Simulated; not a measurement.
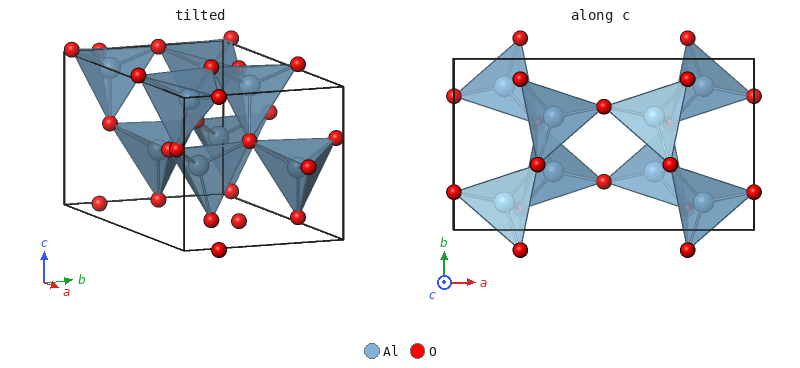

A polyhedral rendering, viewed slightly off an axis and along the c axis. The frame is the conventional unit cell; atoms at its boundary are shown with their periodic copies. A few atoms beyond the faces are included.

Al₂O₃, space group Cmc2_1 (No. 36), a = 9.669 Å, b = 5.510 Å, c = 4.929 Å, α = 90.00°, β = 90.00°, γ = 90.00°. Source of the structure: a structure listed in the Materials Project. Earlier steps of the study, as a rule a relaxation of our own, may have changed the cell and positions, so they can lie some per cent off the listed ones. An electronic-structure calculation with the program was run on it.

This one geometry was computed with an electronic-structure code (DFT, plane waves, PAW) at four levels of theory: HSE06, r2SCAN, PBE0 and PBE. It was relaxed beforehand with r2SCAN.

Which level gives the highest pressure at this volume, and what does that say about its equilibrium volume?

Answer. Highest: PBE (4.4 GPa), which points to the largest equilibrium volume. Lowest, with the smallest volume: HSE06 (0.0 GPa), r2SCAN (0.0 GPa) and PBE0 (-0.1 GPa). Levels within 0.5 GPa of each other can't be told apart.

How does the band gap change with the level of theory?

Answer. PBE: a gap of 4.35 eV, indirect, though the smallest direct gap is only 2 meV larger; r2SCAN: a gap of 4.97 eV, indirect, though the smallest direct gap is only 1 meV larger; HSE06: a gap of 6.06 eV, indirect, though the smallest direct gap is only 1 meV larger; PBE0: a gap of 6.82 eV, indirect, though the smallest direct gap is only 1 meV larger.

Collect the results in a table.

Answer.
| level | cutoff (eV) | k-mesh of the run's cell | gap (eV) | pressure (GPa) |
| --- | --- | --- | --- | --- |
| HSE06 | 420 | 6×6×6 | 6.06 | 0.0 |
| r2SCAN | 500 | 6×6×6 | 4.97 | 0.0 |
| PBE0 | 420 | 6×6×6 | 6.82 | -0.1 |
| PBE | 420 | 6×6×6 | 4.35 | 4.4 |

Gaps are taken on the k-mesh, the band path or extra points of each run.

Wall-clock times with 10 atoms in the input: PBE band structure, 13 s; r2SCAN single point, 14 s; PBE0 single point, 5.1 min; HSE06 single point, 5.6 min. They ran on 4 threads of Arm Neoverse V1. Launch command: `dft run input.yaml --threads 4 --pin off --max-ram 6451MiB --backend cpu --events-out ev --progress --plain --runs-dir out`. This isn't a like-for-like benchmark. The hosts were shared with other jobs. The program was a development build.
